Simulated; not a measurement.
```
Hf O
1.0
     5.16112    0.00000   -0.01580
     0.00000    5.21189    0.00000
    -0.88199    0.00000    5.27908
Hf O
4 8
Direct
  0.27575 0.04289 0.20837
  0.72425 0.54289 0.29163
  0.72425 0.95711 0.79163
  0.27575 0.45711 0.70837
  0.44917 0.75721 0.47663
  0.55083 0.25721 0.02337
  0.55083 0.24279 0.52337
  0.44917 0.74279 0.97663
  0.06713 0.32861 0.34847
  0.93287 0.82861 0.15153
  0.93287 0.67139 0.65153
  0.06713 0.17139 0.84847
```

Space group P2₁/c; started from the measured structure prototype, which need not be the ambient phase.

Theory: DFT, PBE, plane waves, PAW.

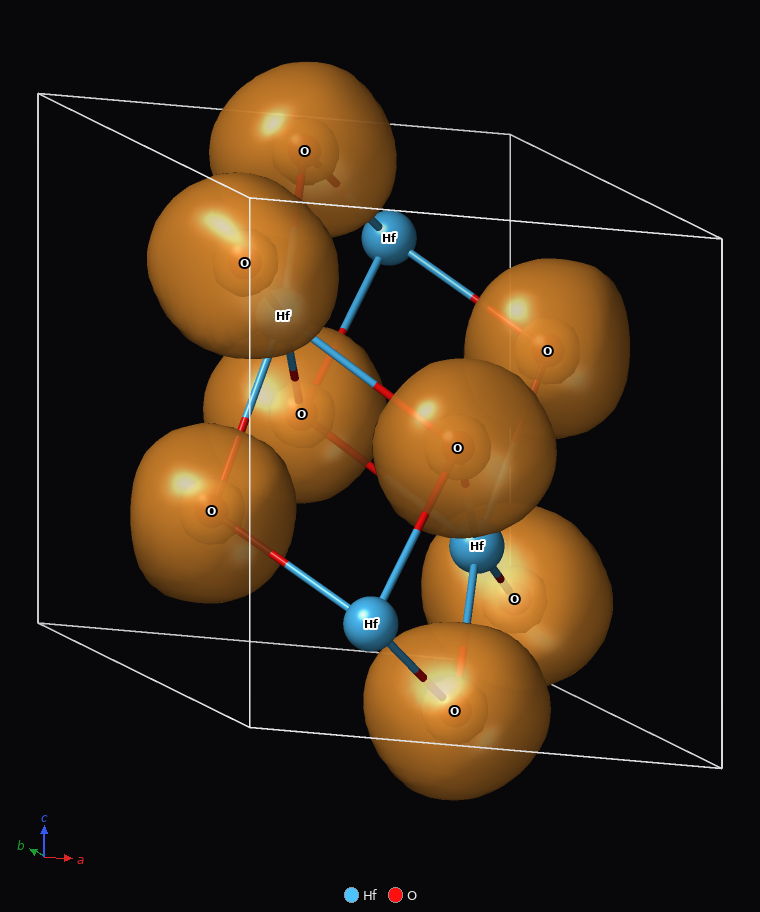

HfO$_{2}$. Isosurface of the electron localisation function at 0.65 (orange), seen slightly off an axis. Core shells and regions of very low density are left out. Sticks mark near contacts.

In a PAW calculation such maps are meaningful between the atoms, not at the nuclei.

> Identify the bonds, lone pairs and shells in this picture.

At this value the surface marks out eight regions wrapped around O (the valence shell of each), counted in one cell of 12 atoms. Regions shared between cells count once. Along the contacts the grid gives the following. Hf–O (2.05 Å): the ELF peaks at about 0.80 in the valence shell of O, 0.6 Å from its nucleus, and drops to about 0.20 between the two atoms: no localised pair shows between them. Hf–O (2.15 Å): the ELF peaks at about 0.85 in the valence shell of O, 0.6 Å from its nucleus, and drops to about 0.20 between the two atoms (no shared electron pair shows on this line).

> Metal or insulator at this level of theory?

It is gapped, with a Kohn–Sham gap of 4.0 eV at the computed k-points, an upper bound to the gap of this method.

The PBE relaxation behind this (12 atoms in its input) took 33 s of wall time on 8 threads of Arm Neoverse V2. Command: `dft run input.yaml --threads 8 --pin off --max-ram 20275MiB --backend cpu --events-out ev --progress --plain --runs-dir out`. The host was shared, so the time is rough. The program was a development build.
